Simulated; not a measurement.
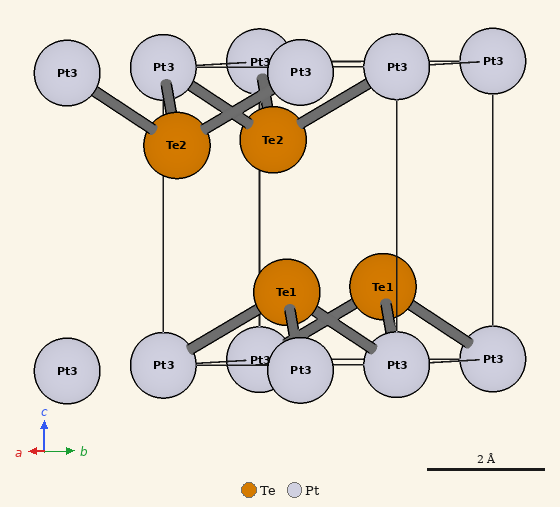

The starting point is a symmetric starting cell of Te₂Pt (made from another compound by putting Pt in place of Pd). The picture is a ball-and-stick view of the cell of the calculation, repeated 2 × 1 × 1 with one cell outlined, seen from a free direction.

All numbers below come from DFT PBEsol, scalar-relativistic, plane waves, PAW. Settings: plane-wave cutoff 420 eV; k-point mesh 12 × 12 × 8; occupations gaussian; smearing width 0.1 eV; no spin polarisation.

The variant: All lengths are scaled by −3.4 % (volume −9.9 %), the atoms keeping their fractional coordinates. No relaxation follows. The starting cell wasn't computed here and needn't be at equilibrium, so pressure and forces aren't due to the change alone.

**Predict the response.**

Among the bonded contacts that change: Pt–Te 2.643 → 2.553 Å. The space group stays P-3m1 (No. 164). The pressure is 24.0 GPa (not all of it need come from the change, since the unchanged cell can be under pressure at this level too). The principal stresses (compression positive) are 19.3 GPa along c and 26.4 GPa across it. The largest forces, 2.6 eV/Å, act on Te1 and Te2; on Te1 it points along +c.

The changed structure in the same view:

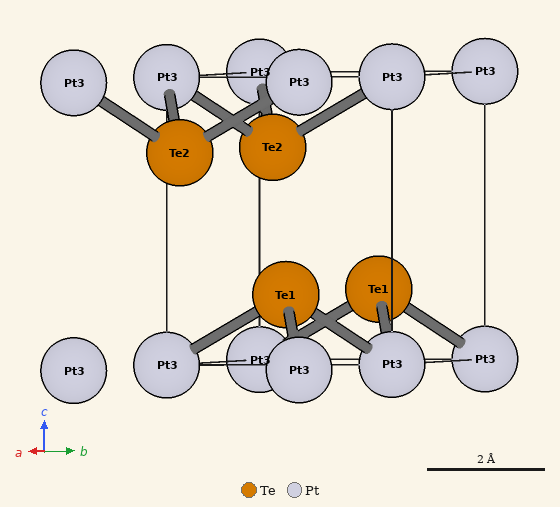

Run time: the PBEsol single point behind this (3 atoms in its input) took 25 s on one thread (processor not recorded). Command: `dft run input.yaml --threads 1 --pin off --max-ram 1331MiB --backend cpu --events-out ev --progress --plain --runs-dir out`. The program was a development build.
